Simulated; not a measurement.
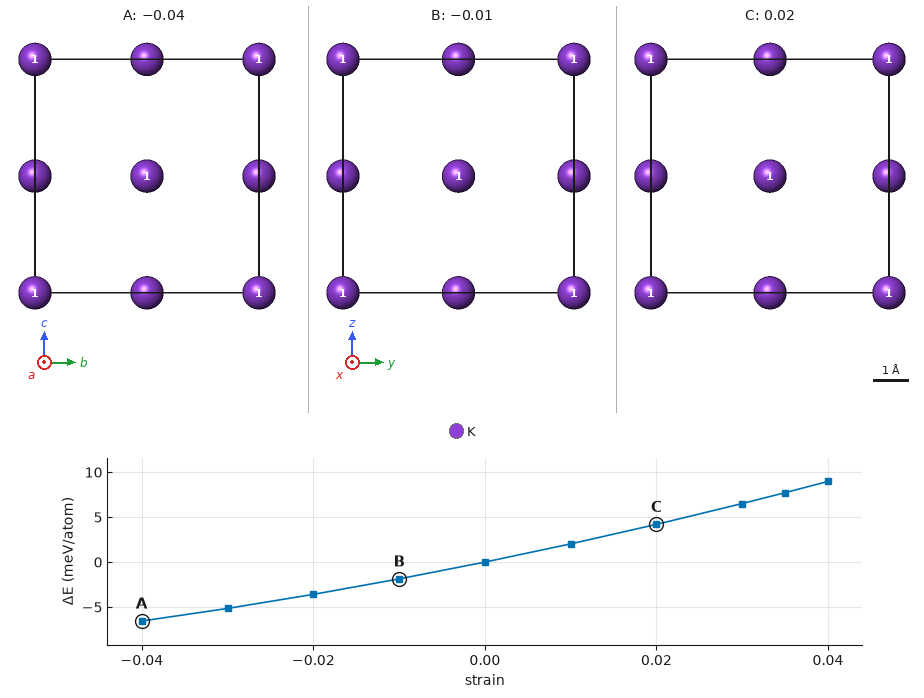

Solid K (Fm-3m): the cell is strained along y alone, with the atoms kept at their fractional coordinates. x, y and z are the Cartesian axes of the input. The lettered frames are marked on the plot. The picture is a ball-and-stick view of the conventional cell (4 times the calculation's cell), seen along the a axis. Lengths and directions refer to the drawn axes.

The calculation used an electronic-structure code, DFT PBE+D3(BJ), scalar-relativistic, plane waves, PAW. Set-up: plane-wave cutoff 420 eV; k-point mesh 12 × 12 × 12; occupations gaussian; smearing width 0.15 eV; no spin polarisation. Energies (free energies at the smearing named) are counted from the cell as listed in its source, which wasn't relaxed.

Question: Describe the profile.

Answer: Of the computed points the lowest is at the strain −0.04, −6.6 meV/atom. The energy is still falling at the end of the range, so the minimum along this coordinate lies there or beyond. The curvature at zero strain, (1/V) d²E/dε², is about 3.1 GPa; it is C₂₂ with clamped ions. The distortion takes the space group from Fm-3m to I4/mmm. At the strain −0.04 the cell of the drawing goes b 6.784 → 6.512 Å.

Time and hardware: 10 of the runs behind this (PBE+D3(BJ) single point) needed 1.8 to 3.7 s of wall time each (median 3.5 s), on one thread (processor not recorded). The program was a development build.
